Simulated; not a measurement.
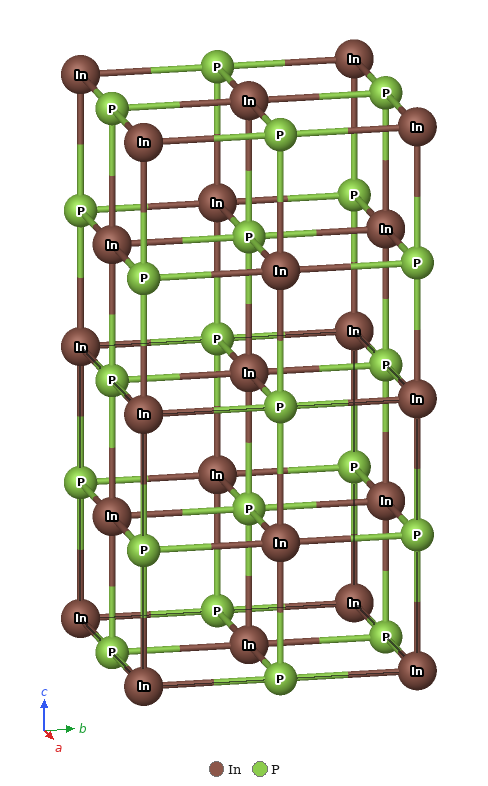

View slightly off an axis, drawn as a ball-and-stick model. The solid frame is a single conventional unit cell within a 1×1×2 block.

InP, space group Fm-3m (No. 225), a = 5.55 Å, b = 5.55 Å, c = 5.55 Å, α = 90.00°, β = 90.00°, γ = 90.00°.

Theory: DFT r2SCAN, scalar-relativistic, plane waves, PAW. Numerical settings: a kinetic-energy cutoff of 500 eV, k-points about 0.14 Å⁻¹ apart, Gaussian smearing of 0.1 eV, no spin polarisation.

> What does the calculation say: metal or gapped?

A metal: bands cross the Fermi level.

> What is the computed pressure?

The computed pressure is -2.3 GPa (stretched: it would shrink).

Origin of the cell: a structure as deposited in the Crystallography Open Database. The cell was then strained or its atoms displaced on purpose. It was run through an electronic-structure code as a DFT input.

Cost: the r2SCAN single point behind this (2 atoms in its input) took 8.2 s of wall time on one thread of Arm Neoverse V1. The host was shared, and the program was a development build.
